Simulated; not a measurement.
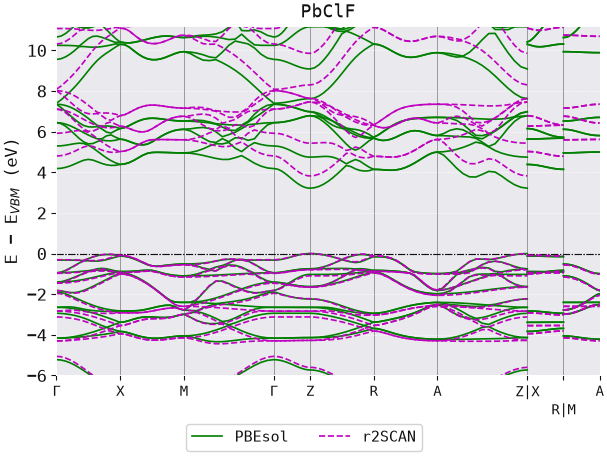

Band structures of PbClF, space group P4/nmm (No. 129), 6 atoms in the cell (a = 4.106 Å, c = 7.230 Å (tetragonal axes)), by two methods on the same cell. Each is counted from its own valence-band top.

Question: How do the methods compare?

Answer: PBEsol gives a gap of 3.22 eV along the path and r2SCAN gives a gap of 3.82 eV along the path. Over the top 3 filled bands the two differ by 0.03 eV on average.

Settings. PBEsol: built-in PAW, no spin polarisation, no spin-orbit coupling, 7×7×4 k mesh, 420 eV cutoff, Fermi-Dirac smearing of 0.05 eV. r2SCAN: built-in PAW, no spin polarisation, no spin-orbit coupling, 7×7×4 k mesh, 500 eV cutoff, Fermi-Dirac smearing of 0.05 eV.

Spin-orbit coupling is left out, which matters for Pb. The PAW data sets were made with another functional.

Wall time of the runs with 6 atoms in the input: PBEsol band structure, 30 s; r2SCAN band structure, 70 s. They ran on 2 threads of Intel Xeon at 2.5 GHz (Skylake/Cascade Lake). This isn't a like-for-like benchmark. The hosts were shared, and the program was a development build.
